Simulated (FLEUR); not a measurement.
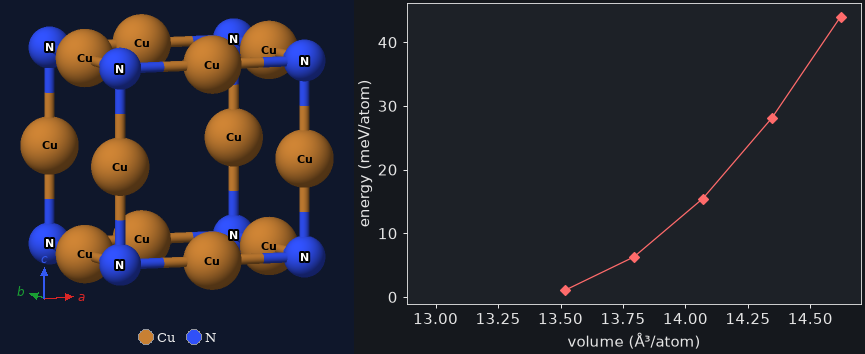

The picture above shows the energy against volume for Cu₃N, space group Pm-3m (No. 221). The conventional cell is drawn beside the plot.

Starting cell:
```yaml
crystal:
  lattice:
    - [3.80700, 0.00000, 0.00000]
    - [0.00000, 3.80700, 0.00000]
    - [0.00000, 0.00000, 3.80700]
  atoms:
    - { symbol: Cu, position: [0.00000, 0.00000, 0.50000] }
    - { symbol: Cu, position: [0.00000, 0.50000, 0.00000] }
    - { symbol: Cu, position: [0.50000, 0.00000, 0.00000] }
    - { symbol: N, position: [0.00000, 0.00000, 0.00000] }
```

Method: all-electron LAPW DFT, no spin polarisation; energies at scaled volumes of the given cell, shape and fractions fixed, counted from the fit's minimum, third-order Birch-Murnaghan fit (FLEUR MaX-R8.1 (later development tree)). Level: PBEsol.

- k mesh: 7×7×7
- occupations: Fermi–Dirac
- smearing width: 0.05 eV
- potentials: all electron
- program settings: basis FLAPW, kmax 5.36 1/bohr

The points at volume 12.97 Å³/atom and 13.24 Å³/atom are left out of the plot. What values does the calculation give there?

```json
{"volume (Å³/atom)": "12.97", "energy (meV/atom)": "4.37"}
{"volume (Å³/atom)": "13.24", "energy (meV/atom)": "0.21"}
```
